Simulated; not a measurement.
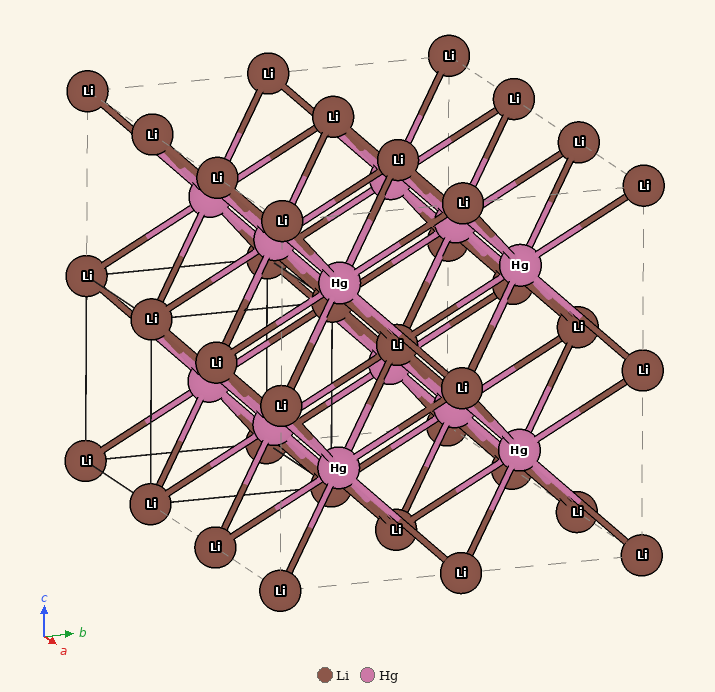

Structure drawing (ball-and-stick), viewed slightly off an axis. The picture spans 3×2×2 cells, one unit cell being drawn with solid lines. Cell: a = 3.287 Å, b = 3.287 Å, c = 3.287 Å, α = 89.14°, β = 89.14°, γ = 89.14°.

Summary of the structure:

The structure is one of LiHg. Strictly the space group is R-3m (No. 166, within 0.01 Å). It is a distorted form of a primitive cubic structure, space group Pm-3m (No. 221) within 0.25 Å: caesium chloride (CsCl, B2) type. Atoms per cell: 2 (1 Li, 1 Hg). Li sits among eight Hg in a cubic arrangement at about 2.8 to 2.9 Å. The coordination shell of Hg holds eight Li in a cubic arrangement at about 2.8 to 2.9 Å. The bonds build a three-dimensional framework.

Starting structure: a structure as deposited in the Crystallography Open Database. The cell was then strained or its atoms displaced on purpose. It was run through an electronic-structure code as a DFT input.

Cost: the run behind this (2 atoms in its input) took 19 s on one thread (processor not recorded). The program was a development build.
